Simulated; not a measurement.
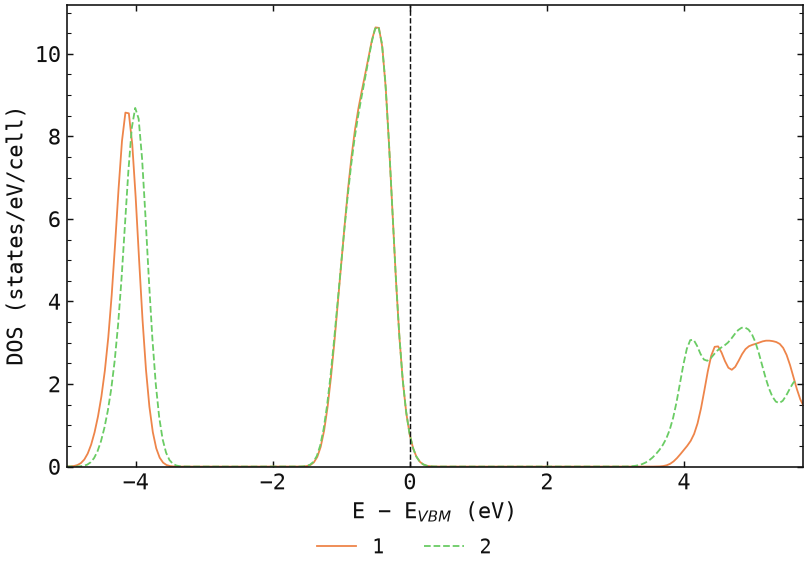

Total densities of states of RbHS, space group P2_1/m (No. 11), 6 atoms in the cell, hydrostatic strain −4.8%, by two methods on the same cell. The curves are built from the levels of the k mesh with Gaussians 0.3 eV wide, which also blur the band edges. Each is counted from its own valence-band top.

**Which curve is which? The methods: PBE, r2SCAN.**

1 is r2SCAN; 2 is PBE. r2SCAN gives a gap of 3.96 eV and PBE gives a gap of 3.48 eV.

Settings. r2SCAN: DFT, r2SCAN, plane waves, PAW, no spin polarisation, 6×6×4 k mesh, 500 eV cutoff. PBE: DFT, PBE, plane waves, PAW, no spin polarisation, 6×6×4 k mesh, 420 eV cutoff.

Time and hardware: of two timed runs behind this (inputs of 6 atoms), the shorter took 3.5 s of wall time and the longer 7.9 s, on 4 threads of Arm Neoverse V1. The hosts were shared with other jobs. The program was a development build.
